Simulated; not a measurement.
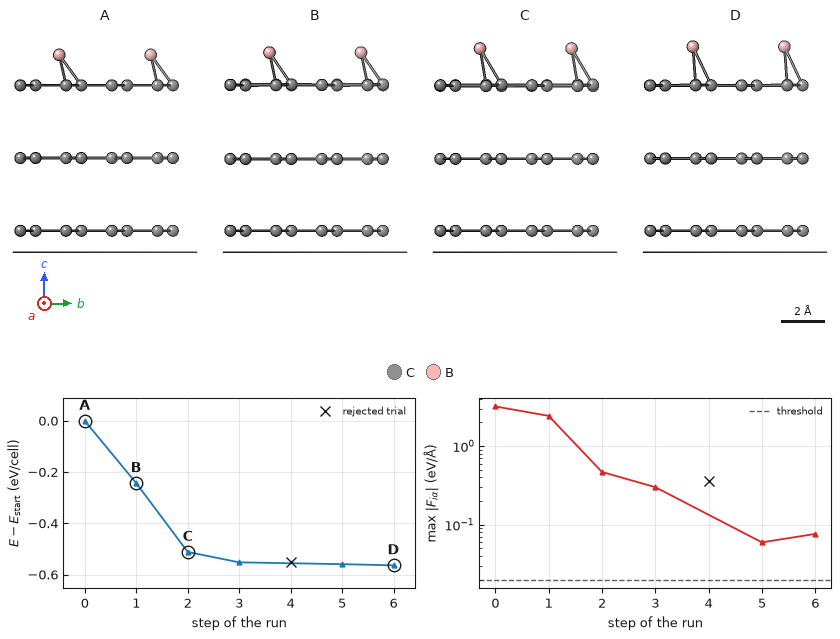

Frames of a constrained relaxation of a slab of composition BC24 (cut from the Fmmm phase), marked on the history of the run. Style: ball-and-stick. Shown: the 1 × 2 repeat of the cell, outlined in the plane, without the vacuum (origin shifted), along the a axis.

Case: B put near a bridge C-C site. The slab is the (0 0 1) face of C with B on it. 8 atoms are held fixed.

All numbers below come from an electronic-structure code, DFT PBE+D3(BJ), scalar-relativistic, plane waves, PAW.

Input file:
```yaml
crystal:
  lattice:
    - [4.9312517595, 0.0, 0.0]
    - [-2.4656258798, 4.2683435428, 0.0]
    - [0.0, 0.0, 25.7842703282]
  atoms:
    - { symbol: C, position: [0.3333498312, 0.1666996623, 0.3296583495] }
    - { symbol: C, position: [0.3333498311, 0.6666996623, 0.3296583495] }
    - { symbol: C, position: [0.8333498312, 0.1666996623, 0.3296583495] }
    - { symbol: C, position: [0.8333498311, 0.6666996623, 0.3296583495] }
    - { symbol: C, position: [0.6666501688, 0.3333003377, 0.3296583495] }
    - { symbol: C, position: [0.6666501688, 0.8333003377, 0.3296583495] }
    - { symbol: C, position: [0.1666501688, 0.3333003377, 0.3296583495] }
    - { symbol: C, position: [0.1666501688, 0.8333003377, 0.3296583495] }
    - { symbol: C, position: [0.5833498311, 0.1666996623, 0.4612166648] }
    - { symbol: C, position: [0.5833498311, 0.6666996623, 0.4612166648] }
    - { symbol: C, position: [0.0833498312, 0.1666996623, 0.4612166648] }
    - { symbol: C, position: [0.0833498311, 0.6666996623, 0.4612166648] }
    - { symbol: C, position: [0.9166501688, 0.3333003377, 0.4612166648] }
    - { symbol: C, position: [0.9166501688, 0.8333003377, 0.4612166648] }
    - { symbol: C, position: [0.4166501688, 0.3333003377, 0.4612166648] }
    - { symbol: C, position: [0.4166501688, 0.8333003377, 0.4612166648] }
    - { symbol: C, position: [0.8333498312, 0.1666996623, 0.59277498] }
    - { symbol: C, position: [0.8333498311, 0.6666996623, 0.59277498] }
    - { symbol: C, position: [0.3333498312, 0.1666996623, 0.59277498] }
    - { symbol: C, position: [0.3333498311, 0.6666996623, 0.59277498] }
    - { symbol: C, position: [0.1666501688, 0.3333003377, 0.59277498] }
    - { symbol: C, position: [0.1666501688, 0.8333003377, 0.59277498] }
    - { symbol: C, position: [0.6666501688, 0.3333003377, 0.59277498] }
    - { symbol: C, position: [0.6666501688, 0.8333003377, 0.59277498] }
    - { symbol: B, position: [0.432917416, 0.59150024, 0.6478473161], spin: 1.0 }
basis:
  ecutwfc: 420
kpoints:
  mp_grid: { grid: [6, 6, 1] }
hamiltonian:
  xc: pbe
  dispersion: d3bj
scf:
  occupations: { method: gaussian, width: 0.05 }
output:
  forces: true
  eigenvalues: true
  populations: true
  write_density: true
  write_potential: true
  elf: true
  volumetric_format: npy
magnetization:
  spin_polarized: true
relax:
  adjacent_minimum: "off"
  f_tol: 0.02
  max_steps: 70
  constraints: [{ sites: [0, 1, 2, 3, 4, 5, 6, 7] }]
efield:
  axis: 3
  dipole_correction: true
  ramp_width: 0.04
```

Command:
```bash
dft run input.yaml --threads 4 --pin off --max-ram 10240MiB --backend cpu --events-out ev --progress --plain --runs-dir out
```

Q: What happens along the run?

A: The run was cut off at its time limit before the relaxation converged, so the last structure is only a point on the way. The energy falls by 0.564 eV per cell of the calculation in 5 accepted moves (6 points after the start). Largest force component: 3.2 eV/Å at the start, 0.077 eV/Å at the end. The line search rejected the trial step at point 4 of the run, counted from 0. B25 moves most: 0.42 Å at 24° to the normal (+c side). By element the largest moves are B 0.42 Å, C 0.03 Å. The cell stays as it was. Near-neighbour distances that change, for instance: C21–B25 1.921 → 2.314 Å, C20–B25 1.605 → 1.896 Å, C24–B25 1.842 → 2.081 Å, C20–C24 1.423 → 1.442 Å. Among the angles between lasting bonds that change: C21–C20–B25 78.5° → 87.0°, C22–C20–B25 117.7° → 110.1°. The program noted that the starting moments weren't kept. The run took 15 min on 4 threads of Arm Neoverse V1, with other jobs on the host, peak memory 2 GiB. From step 0 to 1: B25 moves most (0.11 Å), energy −0.243 eV per cell of the calculation. From step 1 to 2: B25 moves most (0.19 Å), energy −0.268 eV per cell of the calculation. From step 2 to 6: B25 moves most (0.16 Å), energy −52.4 meV per cell of the calculation.

```tsv
step	E − E(0), meV/atom	largest force component, eV/Å	note
0	0.00	3.1985	
1	-9.72	2.4260	
2	-20.45	0.4696	
3	-22.08	0.3013	
4	-22.00	0.3632	rejected
5	-22.36	0.0598	
6	-22.55	0.0766
```

Limits of the set-up: the periodic images lie only 4.9 Å apart, so the values are limited by the cell's size.
